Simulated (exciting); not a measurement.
# A series of single points on SnS2

System: SnS2 (P-3m1, 3 atoms in the cell).
Method: Kohn-Sham DFT of a periodic cell, PBE, all-electron LAPW+lo, shipped species files, no spin polarisation (exciting sodium).

The 7 runs differ only in the geometry, by an even scaling of the cell at fixed fractional positions. The structure derives from an entry of the Crystallography Open Database.

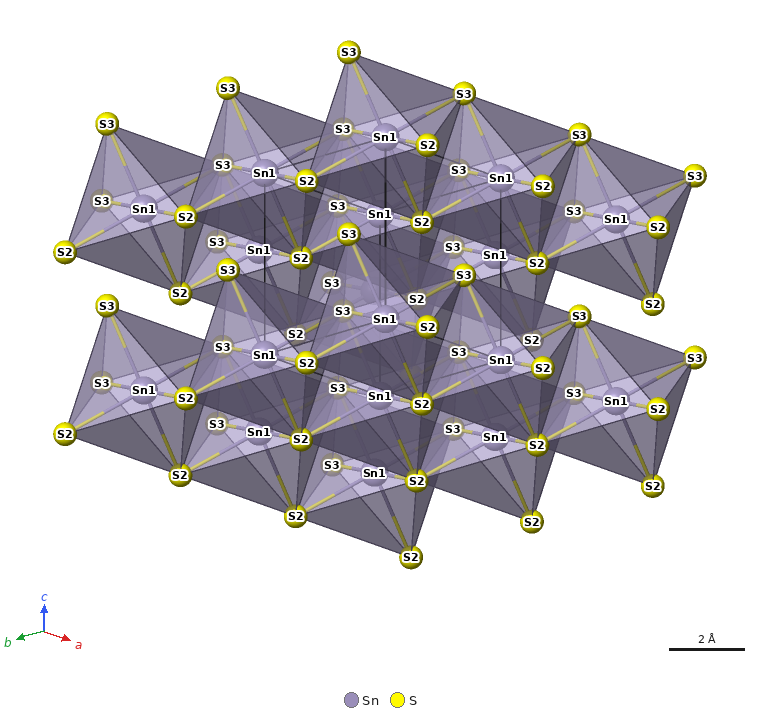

Figure 1. The structure of run 4 (polyhedral view of the cell of the calculation, repeated 2 × 2 × 1, seen at an oblique angle; polyhedra are completed across the faces of the cell; atoms are numbered from 1 in the order of the input).

### Input of run 4
```
<input>
  <title>SnS2</title>
  <structure speciespath="./" tshift="false">
    <crystal scale="1">
      <basevect>6.876713367513 0.000000000000 0.000000000000</basevect>
      <basevect>-3.438356683757 5.955408470864 0.000000000000</basevect>
      <basevect>0.000000000000 0.000000000000 11.088912899304</basevect>
    </crystal>
    <species speciesfile="Sn.xml" rmt="2.3">
      <atom coord="0.000000000000 0.000000000000 0.000000000000"/>
    </species>
    <species speciesfile="S.xml" rmt="1.9">
      <atom coord="0.666666666700 0.333333333300 0.750000000000"/>
      <atom coord="0.333333333300 0.666666666700 0.250000000000"/>
    </species>
  </structure>
  <groundstate do="fromscratch" ngridk="8 8 5" rgkmax="7.5" gmaxvr="14" lmaxapw="10" lmaxmat="10" lmaxvr="8" xctype="GGA_PBE" stype="Fermi Dirac" swidth="0.00183747" nempty="12" ValenceRelativity="iora*" epsengy="1e-05" epspot="1e-05" maxscl="60" tforce="true" outputlevel="normal"/>
  <properties>
    <chargedensityplot>
      <plot3d>
        <box grid="19 19 30">
          <origin coord="0 0 0"/>
          <point coord="1 0 0"/>
          <point coord="0 1 0"/>
          <point coord="0 0 1"/>
        </box>
      </plot3d>
    </chargedensityplot>
    <elfplot>
      <plot3d>
        <box grid="19 19 30">
          <origin coord="0 0 0"/>
          <point coord="1 0 0"/>
          <point coord="0 1 0"/>
          <point coord="0 0 1"/>
        </box>
      </plot3d>
    </elfplot>
    <exccplot>
      <plot3d>
        <box grid="19 19 30">
          <origin coord="0 0 0"/>
          <point coord="1 0 0"/>
          <point coord="0 1 0"/>
          <point coord="0 0 1"/>
        </box>
      </plot3d>
    </exccplot>
  </properties>
</input>
```

Command:
```bash
OMP_NUM_THREADS=1 exciting_smp
```

Run 3 has the same physical settings and fractional positions; its lattice vectors (Å) are:
```
   3.614576    0.000000    0.000000
  -1.807288    3.130315    0.000000
   0.000000    0.000000    5.828616
```

### Results, with one run withheld

| run | volume per atom (Å³) | free energy per atom, from the lowest run given (meV) | gap on the mesh (eV) |
| --- | --- | --- | --- |
| 1 | 21.086 | 75.19 | 1.60 |
| 2 | 21.535 | 48.63 | 1.56 |
| 3 | 21.983 | ? | ? |
| 4 | 22.432 | 14.25 | 1.47 |
| 5 | 22.880 | 5.07 | 1.42 |
| 6 | 23.329 | 0.49 | 1.38 |
| 7 | 23.778 | 0.00 | 1.34 |

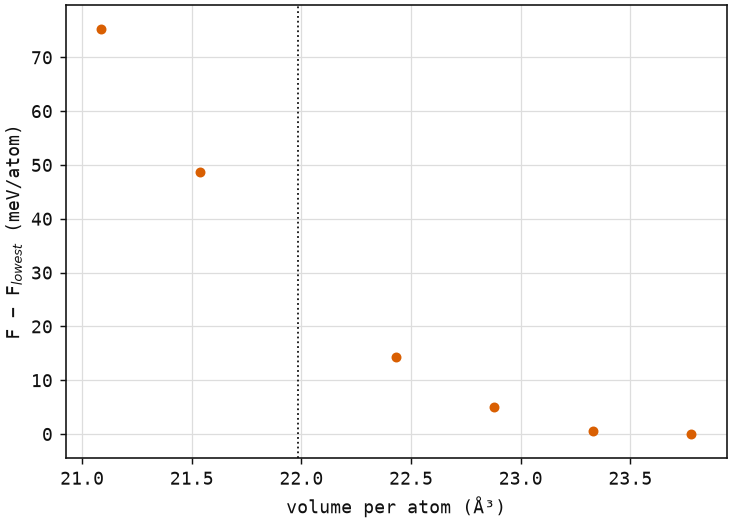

Figure 2. Free energy per atom of the runs given; the dotted line marks run 3.

Estimate the energy of run 3 from the others.

A cubic polynomial in V^(−2/3) (the Birch–Murnaghan form), fitted to the 6 runs given, misses them by at most 0.01 meV per atom. With x = V^(−2/3) − 0.12557 Å⁻², it reads F = 13.189 + 6689 x + 8.4344e+05 x² + 3.0611e+06 x³ (meV per atom). At run 3 it gives 28.58 meV per atom, and the run itself gives 28.50. The fit has its minimum at 23.608 Å³ per atom, where V d²F/dV² gives 71.8 GPa. Cell shape and fractional positions are held, so this is the stiffness under even scaling; the relaxed bulk modulus wasn't computed and can be far lower in a crystal of layers, chains or molecules like this one. The gap on the mesh goes, without turning, from 1.60 eV in run 1 to 1.34 eV in run 7; run 3 has 1.51 eV. These are gaps of this functional on this mesh, which can miss the band edges; they aren't the measured gap.

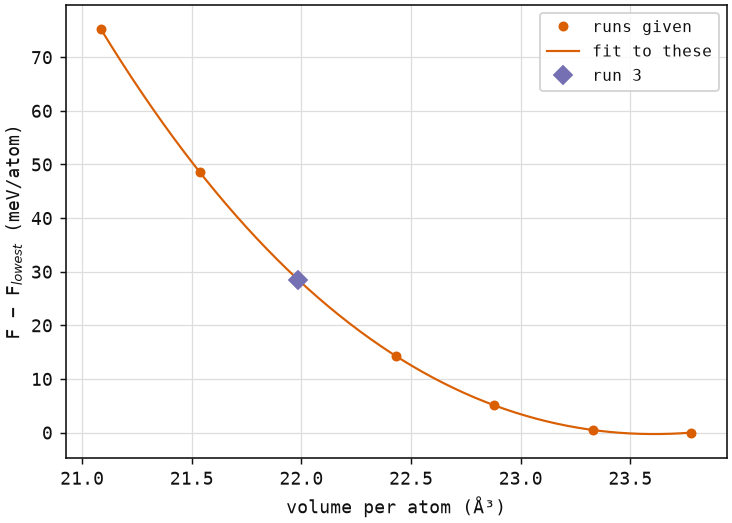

Figure 3. The fit and the withheld run.

### Some lines of the output (run 3)
```
[...]
 Absolute change in total energy   (target) :  0.239696E-02  ( 0.100000E-04)
 Total energy                               :     -6977.51734941
 Fermi energy                               :         0.19954763
 Estimated fundamental gap                  :         0.05551174
 Absolute change in total energy   (target) :  0.293833E-03  ( 0.100000E-04)
 Total energy                               :     -6977.51742490
 Estimated fundamental gap                  :         0.05551182
 Absolute change in total energy   (target) :  0.754821E-04  ( 0.100000E-04)
 Total energy                               :     -6977.51742389
 Estimated fundamental gap                  :         0.05551180
 Absolute change in total energy   (target) :  0.100651E-05  ( 0.100000E-04)
 Total energy                               :     -6977.51742580
 Absolute change in total energy   (target) :  0.190782E-05  ( 0.100000E-04)
 Total energy                               :     -6977.51742461
```

Wall times with 3 atoms in the input: PBE equation of state (6 runs), 3.1 to 4 min each; PBE single point, 4.3 min. They ran on one thread of Arm Neoverse V2. The times give a sense of scale, and aren't a controlled comparison. The hosts were shared, so the times are rough.
